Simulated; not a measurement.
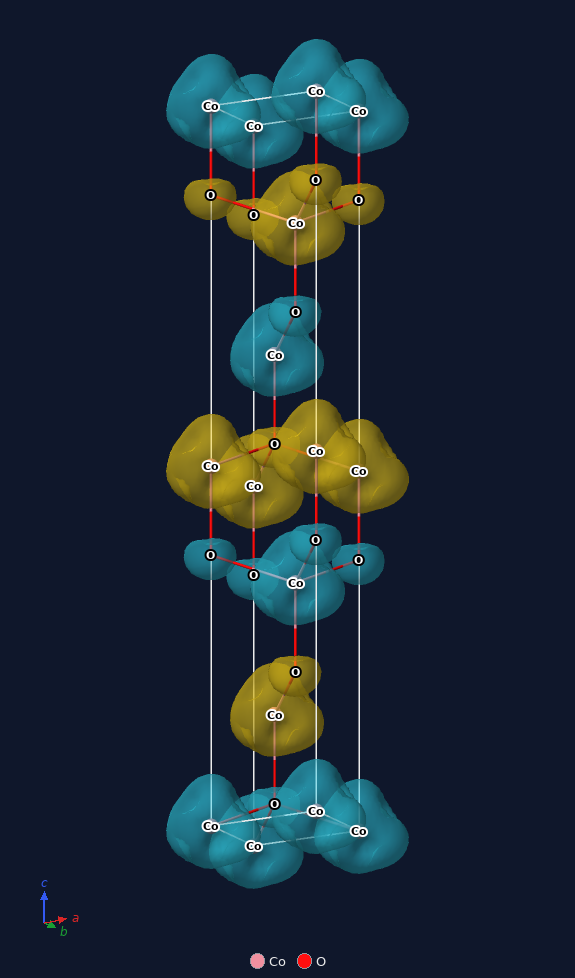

CoO. Isosurfaces of the magnetisation density (up minus down) at +0.08 (yellow) and −0.08 e/Å³ (cyan), seen at an oblique angle. Sticks mark near contacts.

Space group R3m; a cell that goes back to a database of computed crystals (as listed there, or changed since), not necessarily the ambient phase; spin-polarised.

Level of theory: DFT PBE, scalar-relativistic, plane waves, PAW.

The density is the valence pseudo-density of a PAW calculation; it isn't the true density close to the nuclei.

Which atoms carry the moments, and with what signs?

Answer. The largest spin moments sit on Co: +2.0 μB (×3) and −2.0 μB (×3) in one cell of 12 atoms, with smaller moments on other sites: O (±0.14 μB): antiferromagnetic in this solution, which needn't be the ground state, with some nearest magnetic neighbours parallel and some opposed. The cell of the calculation (4 atoms) carries 0.0 μB of net spin moment.
